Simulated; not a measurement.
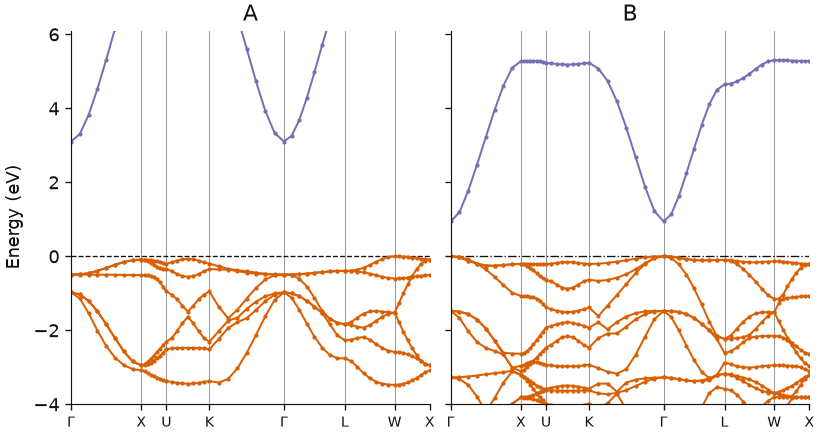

Band structures of two compounds with space group Fm-3m and 3 atoms in the cell that differ in one element, each in its own cell. Zero is the valence-band top, or the Fermi level for a metal. Level of theory: DFT, PBE, PAW with the program's default frozen-core files, scalar-relativistic, no spin polarisation.

**Which panel is which compound? They are CdF2 and HgF2.**

A is CdF2; B is HgF2. Gaps along the path: CdF2 3.10 eV (indirect), at 13.0 Å³ per atom; HgF2 0.94 eV (direct), at 14.2 Å³ per atom. Going from Cd to the heavier Hg narrows the gap by 2.16 eV.

Spin-orbit coupling is left out, which matters for Hg.

Of two timed runs behind this (inputs of 3 atoms), the shorter took 16 s of wall time and the longer 18 s, on one thread (processor not recorded). The program was a development build.
